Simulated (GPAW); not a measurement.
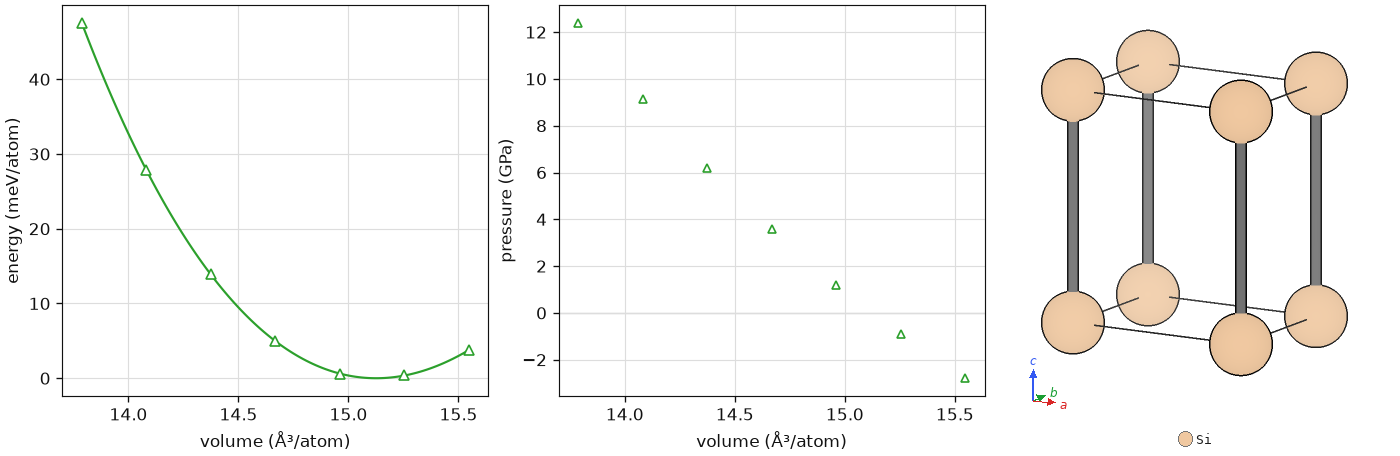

The plot gives the computed energy and pressure against volume for Si, space group P6/mmm (No. 191). The conventional cell is drawn beside the plot.

Cell as given: a = 2.621 Å, b = 2.621 Å, c = 2.466 Å, α = 90.00°, β = 90.00°, γ = 120.00°; 1 atom.

How it was computed, with GPAW 26.7.0: PAW DFT in plane waves, on a grid or in atomic orbitals, no spin polarisation; energies at scaled volumes of the given cell, shape and fractions fixed, counted from the fit's minimum, third-order Birch-Murnaghan fit. Level: PBE.

k mesh 12×12×11; occupations Fermi–Dirac; smearing width 0.05 eV; potentials GPAW PAW data sets (gpaw data 1.2.1); wave cutoff 600 eV; program settings basis pw.

> Give the fitted equation-of-state parameters.

A third-order Birch–Murnaghan fit gives V0 = 15.13 Å³/atom, B0 = 108 GPa and B′ = 4.6.

> What does the pressure do across the range?

It falls from 12.40 GPa at volume 13.79 Å³/atom to −2.79 GPa at 15.55 Å³/atom, and changes sign near 15.13 Å³/atom.

Caveats: the atomic fractions, and in a volume scan the shape, are frozen while scaling, which makes layered, chain and framework solids too stiff.

The computed values:

| volume (Å³/atom) | energy (meV/atom) | pressure (GPa) |
| --- | --- | --- |
| 13.79 | 47.55 | 12.40 |
| 14.08 | 27.88 | 9.13 |
| 14.37 | 13.88 | 6.20 |
| 14.67 | 4.96 | 3.57 |
| 14.96 | 0.62 | 1.21 |
| 15.25 | 0.37 | −0.91 |
| 15.55 | 3.77 | −2.79 |

Run time: the PBE equation of state behind this took 44 s of wall time on one thread of AMD EPYC 7B13 (Zen 3). The host was shared with other jobs, which can slow a run.
